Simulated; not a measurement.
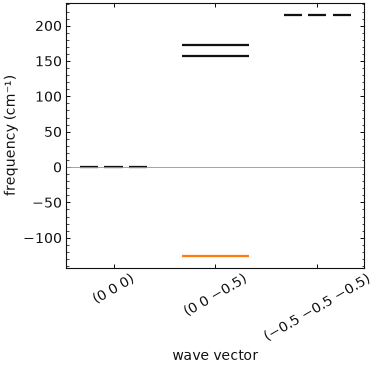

The picture above shows the phonon frequencies at several wave vectors (in fractions of the reciprocal vectors of the given cell) for Ti, space group Im-3m (No. 229). Imaginary frequencies are drawn as negative.

Starting cell:
```
CELL_PARAMETERS angstrom
-1.64354 1.64354 1.64354
1.64354 -1.64354 1.64354
1.64354 1.64354 -1.64354
ATOMIC_POSITIONS crystal
Ti 0.00000 0.00000 0.00000
```

Method: harmonic phonon frequencies at the irreducible points of a q mesh with atoms at rest in the given cell, q in fractions of the reciprocal cell vectors, no long-range term at q = 0, imaginary frequencies are negative, the first points where there are many; plane waves with PAW datasets. Level: PBE, no spin polarisation.

- wave cutoff: 420 eV
- k mesh: 20×20×20
- occupations: Fermi–Dirac
- smearing width: 0.15 eV
- volume relative to the relaxed cell: 1.02
- phonon method: linear response
- q mesh: 2×2×2

### Is the structure dynamically stable by these modes?

One mode is imaginary at (0 0 −0.5), the softest at 125.4i cm⁻¹, so the structure is dynamically unstable.

### What is the highest frequency?

The highest mode among the wave vectors computed lies at 214.4 cm⁻¹, at (−0.5 −0.5 −0.5).

Keep in mind: metal sensitive to the k mesh; vibrations at or below zero.

Time and hardware: the PBE phonon run behind this took 79 s of wall time on one thread of Intel Xeon Platinum 8259CL (Skylake/Cascade Lake), with a peak memory of 1.3 GiB. Command: `dft run input.yaml --threads 1 --pin off --max-ram 3072MiB --backend cpu --events-out ev --progress --plain --runs-dir out`. The host was shared with other jobs. The program was a development build.
